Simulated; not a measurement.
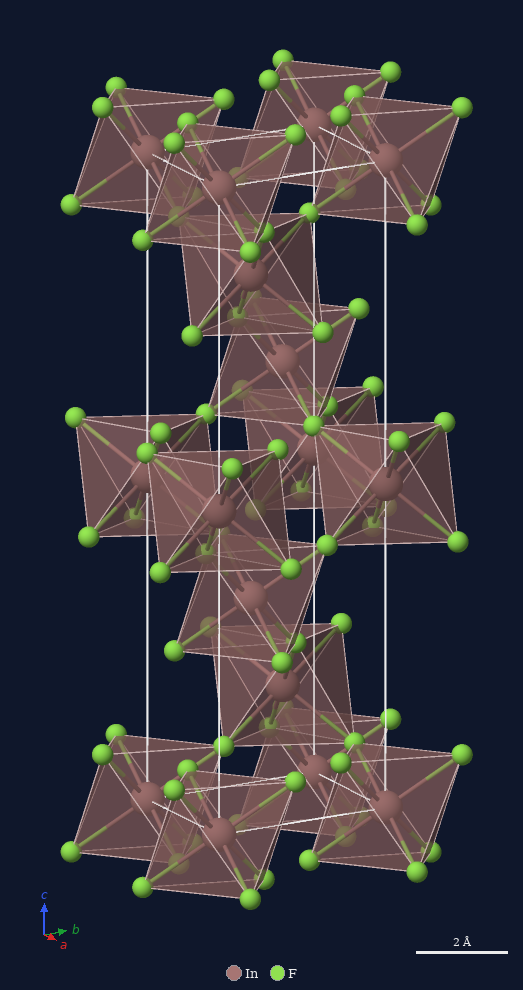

An orthographic polyhedral view of the structure, from a general direction. Atoms at the boundary of the conventional unit cell (the box) are drawn once for each face, edge or corner they touch. A few atoms beyond the faces are included.

InF3, space group R-3c (No. 167), a = 5.41 Å, b = 5.41 Å, c = 14.48 Å, α = 90.00°, β = 90.00°, γ = 120.00°.

Method used: DFT PBEsol, scalar-relativistic, plane waves, PAW. It ran with a kinetic-energy cutoff of 420 eV, k-points about 0.24 Å⁻¹ apart, no spin polarisation.

### What is the band gap, if any?

An insulator at this level, with a gap of 4.17 eV on the k-mesh (the true edges may lie between mesh points, so the gap can be somewhat smaller).

Starting structure: a structure as deposited in the Crystallography Open Database. The final geometry of a relaxation with DFT PBEsol, scalar-relativistic, plane waves, PAW is shown.

Cost: the PBEsol cell relaxation behind this (8 atoms in its input) took 13 s of wall time on 2 threads of Arm Neoverse V2, with a peak memory of 0.46 GiB. The host was shared, so the time is rough. The program was a development build.
